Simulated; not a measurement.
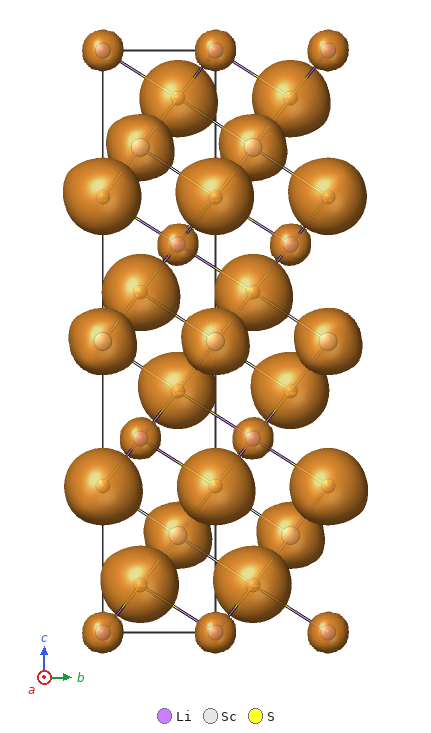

Figure 1: LiScS₂. Isosurface of the valence charge density (pseudo) at 0.4 e/Å³ (orange), seen along the a axis. Sticks mark near contacts.

Space group R-3m; a structure from a database of computed crystals, not necessarily the ambient phase; changed on purpose from its base cell (strained, and its atoms moved where the space group lets them); computed pressure about 6 GPa in this cell.

All numbers below come from DFT PBE, scalar-relativistic, plane waves, PAW.

In a PAW calculation such maps are meaningful between the atoms, not at the nuclei.

Q: What does this surface tell about the bonding?

A: At this value the density breaks into separate islands; it holds about 70 % of the electrons treated as valence (semicore included). It bridges none of the near contacts. It is pinched off along the shortest Li–S (2.52 Å) and Sc–S (2.55 Å) contacts. On the grid the lowest density along these lines, outside the cores, is 0.12 e/Å³ (Li–S, 2.52 Å) and 0.34 e/Å³ (Sc–S, 2.55 Å).

Q: Metal or insulator at this level of theory?

A: It is gapped, with a Kohn–Sham gap of 0.86 eV on the k-point mesh (the band edges may lie off the mesh, which would make the gap smaller).

Run time: the PBE single point behind this (4 atoms in its input) took 13 s (wall time) on one thread (processor not recorded). Command: `dft run input.yaml --threads 1 --pin off --max-ram 1331MiB --backend cpu --events-out ev --progress --plain --runs-dir out`. The program was a development build.
